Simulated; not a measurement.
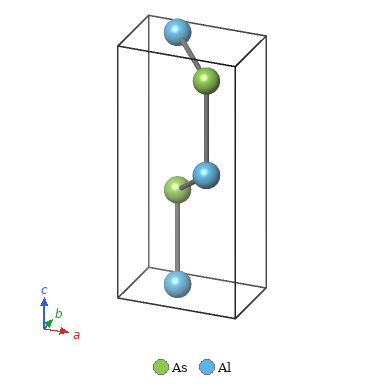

System: AlAs, space group P6_3mc (No. 186). The picture shows the cell.

Input of the run:
```
crystal:
  lattice:
    - [4.002394052, 0.0, 0.0]
    - [-2.001197026, 3.466174925, 0.0]
    - [0.0, 0.0, 6.577805]
  atoms:
    - { symbol: As, position: [0.6666666667, 0.3333333333, 0.875317] }
    - { symbol: As, position: [0.3333333333, 0.6666666667, 0.375317] }
    - { symbol: Al, position: [0.6666666667, 0.3333333333, 0.500683] }
    - { symbol: Al, position: [0.3333333333, 0.6666666667, 0.000683] }
hamiltonian:
  xc: pbe
  pseudopotentials: { kind: paw }
kpoints:
  mp_grid: { grid: [8, 8, 4] }
scf:
  occupations: { method: fixed }
phonons:
  method: dfpt
  dielectric: true
  rigid_motions: translations
```

Launched with:
```bash
dft run input.yaml --threads 2 --pin off --max-ram 5632MiB --backend cpu --events-out ev --progress --plain --runs-dir out
```

How it was computed, with an electronic-structure code: Born effective charges by linear response at the zone centre, in units of the proton charge, Cartesian axes of the given cell; plane-wave DFT, no spin polarisation. Level: PBE.

k mesh 8×8×4; occupations fixed; potentials built-in PAW; wave cutoff 420 eV; density cutoff 1680 eV; program settings xc grid level 2, xc grid task dfpt_response.

Predict the mean Born effective charge of each atom. The cases: As 1; As 2; Al 1; Al 2.

All are equal in size, 2.13 e, and the charges add up to 0.00 e. As 1, As 2, Al 1 and Al 2 are equally anisotropic; for As 1: its diagonal components run from −2.25 to −2.08 e. The Born charge xx, in e, is −2.075 for As 1, −2.075 for As 2, 2.075 for Al 1 and 2.075 for Al 2. The Born charge zz, in e, is −2.251 for As 1, −2.251 for As 2, 2.251 for Al 1 and 2.251 for Al 2.

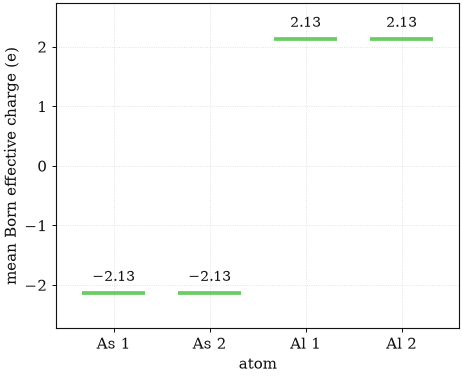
